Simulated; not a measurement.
A series of calculations on Zn$_{24}$O$_{23}$

**1. Relaxation**

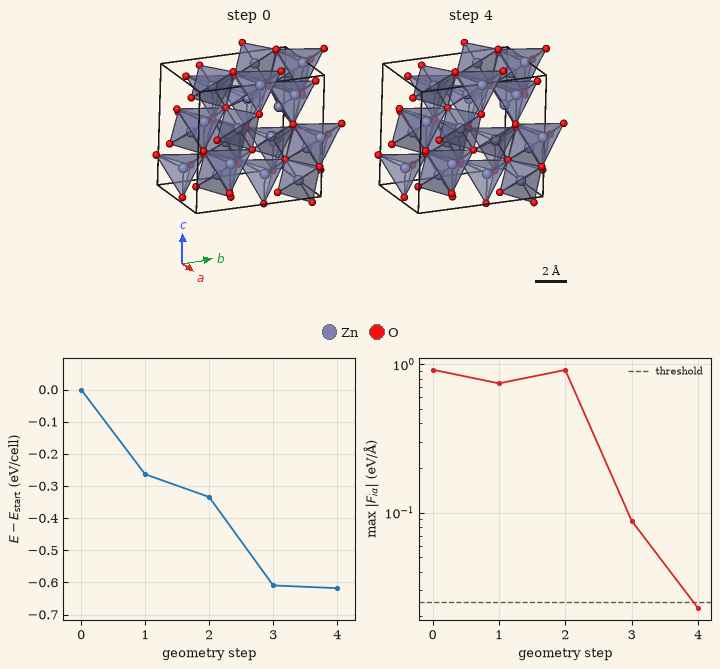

First and last geometry of a relaxation of a defect cell of composition Zn₂₄O₂₃ (cell charge +1), with the history of the run. Style: polyhedral. Shown: the cell of the calculation (origin shifted), slightly off an axis.

Case: O vacancy (site b), charge +1, atoms relaxed at the host's cell.

Method: DFT PBE, scalar-relativistic, plane waves, PAW. Settings: plane-wave cutoff 420 eV; k-point mesh 2 × 2 × 2; occupations gaussian; smearing width 0.01 eV; collinear spin; atoms relaxed in a fixed cell; force threshold 0.025 eV/Å; at most 45 steps.

What do the curves and the structures tell?

It converged. The energy falls by 0.618 eV per cell of the calculation in 4 geometry steps. The largest force component goes from 0.92 to 0.023 eV/Å. The largest move is that of a Zn atom, 0.37 Å along [−1 −1 −1]. By element the largest moves are Zn 0.37 Å, O 0.05 Å. The cell stays as it was. Near-neighbour distances that change, for instance: O–Zn 2.026 → 1.947 Å, O–Zn 2.018 → 1.991 Å, O–Zn 2.000 → 1.984 Å, O–Zn 2.019 → 2.031 Å. Bond angles that change, for instance: Zn–O–Zn 114.4° → 103.4°, Zn–O–Zn 116.2° → 105.6°, O–Zn–O 104.9° → 114.9°. Cost: 3.2 min on 4 threads of Oxide Virtual Turin-like Processor (Zen 5) (shared host), peak memory 3.3 GiB.

Limits of the set-up: the k-point mesh may be coarse for a cell with partly filled bands; the periodic images lie only 8.4 Å apart, so the values are limited by the cell's size; the cell is charged, on a uniform background, and energies carry no finite-size correction.

**2. Relaxation**

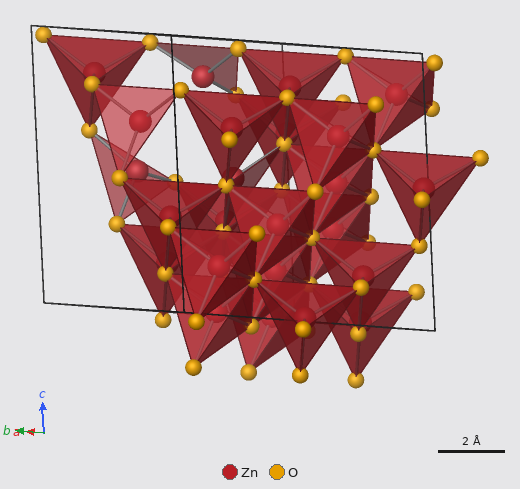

This is the input geometry for a relaxation of a defect cell of composition Zn24O23 (cell charge +2). The picture is a polyhedral view of the cell of the calculation (origin shifted), seen from a free direction.

Case: O vacancy (site b), charge +2, atoms relaxed at the host's cell.

All numbers below come from DFT PBE, scalar-relativistic, plane waves, PAW.

Settings: plane-wave cutoff 420 eV; k-point mesh 2 × 2 × 2; occupations gaussian; smearing width 0.01 eV; no spin polarisation; atoms relaxed in a fixed cell; force threshold 0.025 eV/Å; at most 45 steps.

```
CELL_PARAMETERS angstrom
-3.27939 -5.68007 5.29323
6.55878 0.00000 5.29323
-3.27939 5.68007 5.29323
ATOMIC_POSITIONS crystal
Zn 0.65588 0.48921 0.32254
Zn 0.49874 0.33274 0.66760
Zn 0.83225 0.66861 0.99969
Zn 0.49941 0.83427 0.16540
Zn 0.83527 0.16636 0.49891
Zn 0.00093 0.33207 0.16607
Zn 0.33303 0.66558 0.50194
Zn 0.66688 0.00088 0.83516
Zn 0.16849 0.50021 0.83421
Zn 0.16755 0.00183 0.33354
Zn 0.99953 0.83286 0.66619
Zn 0.33370 0.16703 0.00037
Zn 0.49866 0.16617 0.33330
Zn 0.33226 0.00116 0.66864
Zn 0.66664 0.33199 0.99950
Zn 0.33284 0.49997 0.16532
Zn 0.65656 0.84933 0.50366
Zn 0.83454 0.00183 0.16662
Zn 0.16850 0.33329 0.50121
Zn 0.49995 0.66787 0.83516
Zn 0.00198 0.16559 0.83449
Zn 0.01600 0.67033 0.32323
Zn 0.83700 0.48989 0.68267
Zn 0.16783 0.83531 0.99893
O 0.62626 0.46104 0.79197
O 0.95869 0.79322 0.12673
O 0.62771 0.95864 0.29292
O 0.95989 0.29339 0.62536
O 0.12530 0.45959 0.29437
O 0.46006 0.79202 0.62656
O 0.79410 0.12721 0.95949
O 0.29282 0.62744 0.96054
O 0.29387 0.12616 0.46077
O 0.12531 0.95864 0.79198
O 0.46088 0.29421 0.12755
O 0.62762 0.29350 0.46078
O 0.46026 0.12629 0.79350
O 0.79411 0.46095 0.12684
O 0.46017 0.62744 0.29428
O 0.79291 0.95904 0.62596
O 0.96040 0.12653 0.29319
O 0.29319 0.45985 0.62707
O 0.62652 0.79374 0.95986
O 0.12683 0.29359 0.95963
O 0.12570 0.79262 0.45958
O 0.95929 0.62624 0.79237
O 0.29296 0.96016 0.12693
```

Predict the outcome.

The energy falls by 0.537 eV per cell of the calculation in 4 geometry steps. The largest force component goes from 0.93 to 0.0036 eV/Å. Zn1 moves most: 0.30 Å along [−1 −1 −1]. By element the largest moves are Zn 0.30 Å, O 0.03 Å. The cell stays as it was. Near-neighbour distances that change, for instance: Zn17–O40 1.956 → 1.916 Å, Zn17–O27 1.950 → 1.912 Å, Zn1–O36 1.950 → 1.921 Å, Zn13–O36 2.031 → 2.051 Å. Bond angles that change, for instance: Zn15–O25–Zn23 105.6° → 96.8°, Zn1–O36–Zn13 103.4° → 95.2°, Zn22–O26–Zn24 105.9° → 98.2°.

After the run, drawn alike:

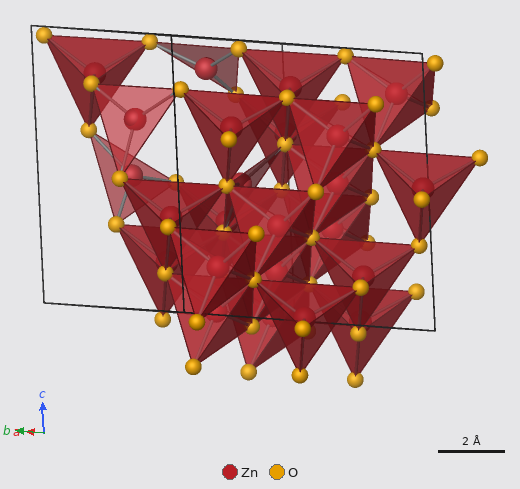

Limits of the set-up: the periodic images lie only 8.4 Å apart, so the values are limited by the cell's size; the cell is charged, on a uniform background, and energies carry no finite-size correction.

**3. Defect**

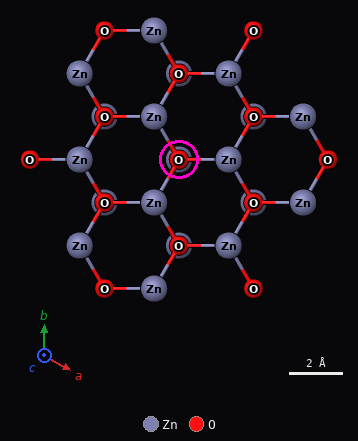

Perfect ZnO. The picture is a ball-and-stick view of the atoms within 6.0 Å of one point, in a slice 4.2 Å thick across the line of sight, seen along the c axis.

The calculation used DFT PBE, scalar-relativistic, plane waves, PAW. Set-up: plane-wave cutoff 420 eV; k-point mesh 2 × 2 × 2; occupations gaussian; smearing width 0.01 eV; collinear spin. The cell is small and the k-mesh coarse, so the numbers are rough. A uniform background neutralises the charged cell. The axes drawn are those of the host's conventional cell.

An oxygen atom is taken out (a vacancy) at the ringed place, in charge state +1. The supercell has 48 sites, and the atoms are relaxed at the host's cell.

**Predict the relaxed surroundings of the defect.**

Around the empty O site the host had 4 Zn at 2.00 to 2.01 Å; after relaxation the nearest atoms are 4 Zn at 2.15 to 2.18 Å. Of the host's atoms, a zinc atom moves furthest from its site, by 0.18 Å.

The relaxed defect, seen from the same direction:

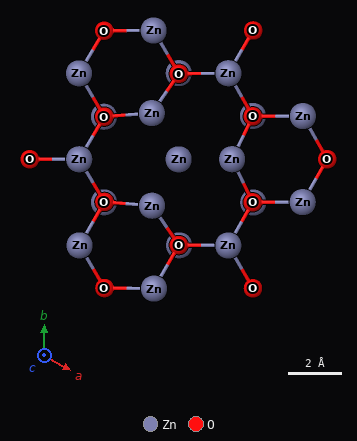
